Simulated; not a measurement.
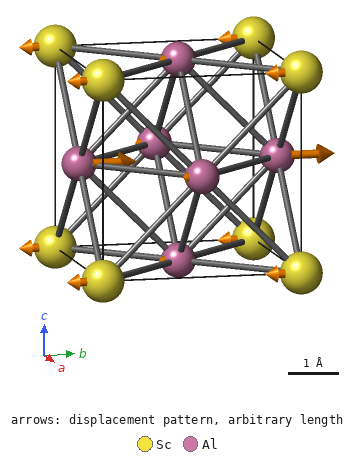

The lowest optical mode of a crystal of ScAl3, space group Pm-3m (No. 221), at the zone centre. Displacements are drawn as orange arrows; their common scale and sign are arbitrary. The picture is a ball-and-stick view of the cell of the calculation, seen slightly off an axis.

All numbers below come from DFT PBE, scalar-relativistic, plane waves, PAW.

Input
```yaml
crystal:
  lattice:
    - [4.1080527044, 0.0, 0.0]
    - [0.0, 4.1080527044, 0.0]
    - [0.0, 0.0, 4.1080527044]
  atoms:
    - { symbol: Sc, position: [0.0, 0.0, 0.0] }
    - { symbol: Al, position: [0.5, 0.0, 0.5] }
    - { symbol: Al, position: [0.0, 0.5, 0.5] }
    - { symbol: Al, position: [0.5, 0.5, 0.0] }
basis:
  ecutwfc: 420
kpoints:
  mp_grid: { grid: [12, 12, 12] }
hamiltonian:
  xc: pbe
scf:
  occupations: { method: fermi_dirac, width: 0.15 }
output:
  eigenvalues: true
phonons:
  method: dfpt
  eigenvectors: true
  qmesh: [2, 2, 2]
  temperatures: { t_max: 1000, t_step: 100 }
  qpath:
    path:
      - [[0.0, 0.0, 0.0], [0.0, 0.5, 0.0], [0.5, 0.5, 0.0], [0.0, 0.0, 0.0], [0.5, 0.5, 0.5], [0.0, 0.5, 0.0]]
      - [[0.5, 0.5, 0.5], [0.5, 0.5, 0.0]]
    npoints: 8
```

Run as
```bash
dft run input.yaml --threads 1 --pin off --max-ram 2560MiB --backend cpu --events-out ev --progress --plain --runs-dir out
```

The frequencies depend somewhat on the k-mesh and the smearing.

**Is the structure stable against all modes at this point?**

Yes: this softest mode has a real frequency, and so have all others here. That speaks for this wave vector alone: the rest of the zone isn't judged here. This is the T₁u mode (triply degenerate; one member of the set is drawn) at 230 cm⁻¹, the lowest optical level, infrared-active by symmetry. All motion is along b; the kinetic energy is shared as Al 76 %, Sc 24 %. In this calculation the crystal has no gap, so free carriers would screen its infrared response.

Time and hardware: the PBE phonon run behind this took 23 min (wall time) on one thread of Intel Xeon at 2.5 GHz (Skylake/Cascade Lake), with a peak memory of 1.1 GiB. The host was shared with other jobs. The program was a development build.
